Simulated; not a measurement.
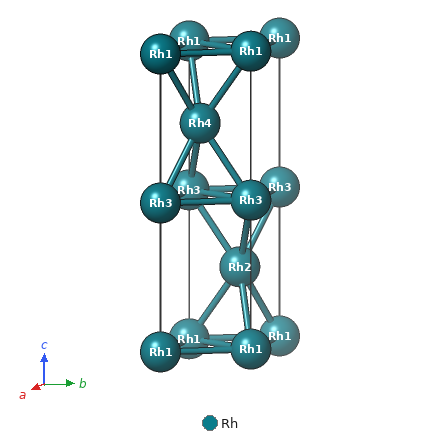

The system is Rh (P6_3/mmc, No. 194; 4 atoms in the cell); the picture shows the reference structure. The energy is mapped over the lattice constants a and c of the conventional cell. First axis: lattice constant a (and b). Second axis: lattice constant c. Nothing is relaxed (symmetry fixes all fractional coordinates). Grid: 7 × 7 points. Points are written as (first, second). All energies are given in meV/atom relative to the lowest grid point. Level of theory: DFT LDA, scalar-relativistic, plane waves, PAW. Settings: cutoff 420 eV, k-mesh 18×18×6 in the order of the run's cell vectors, gaussian smearing 0.15 eV, no spin polarisation.

Its coordinates:

```xyz
4
Lattice="2.6573 0.0000 0.0000 -1.3286 2.3013 0.0000 0.0000 0.0000 8.6669" Properties=species:S:1:pos:R:3 pbc="T T T"
Rh    0.0000    0.0000    0.0000
Rh    0.0000    1.5342    2.1667
Rh    0.0000    0.0000    4.3334
Rh    1.3286    0.7671    6.5002
```

Range: lattice constant a (and b) from 2.578 to 2.737 Å; lattice constant c from 7.973 to 9.360 Å.

What will the energy surface look like?

The lowest grid point is at (2.657 Å, 8.667 Å). No other kind of well shows on this grid. The highest grid point, (2.578 Å, 7.973 Å), lies 361 meV/atom above the lowest. Round the minimum the valley is somewhat tilted: raising lattice constant a (and b) shifts the best value of lattice constant c downwards (coupling k₁₂/√(k₁₁k₂₂) about 0.4).

```csv
"lattice constant c ↓, lattice constant a (and b) →",2.578,2.604,2.631,2.657,2.684,2.710,2.737
9.360,123,109,109,122,146,182,226
9.129,77,56,51,58,78,108,147
8.898,55,27,14,16,29,53,87
8.667,64,27,7,0,6,23,50
8.436,111,65,34,18,15,24,43
8.205,207,148,106,79,65,64,72
7.973,361,288,232,191,165,150,146
```

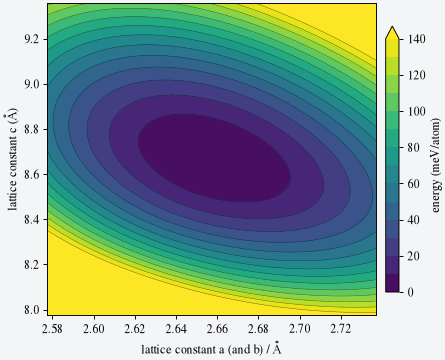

Drawn: filled contours, one colour for all values above the top of the scale. Between grid points the surface is interpolated.

Time for the 49 points that were run: 11 min on 2 threads of Arm Neoverse N1 (shared host).

PAW datasets: the set soft_1.
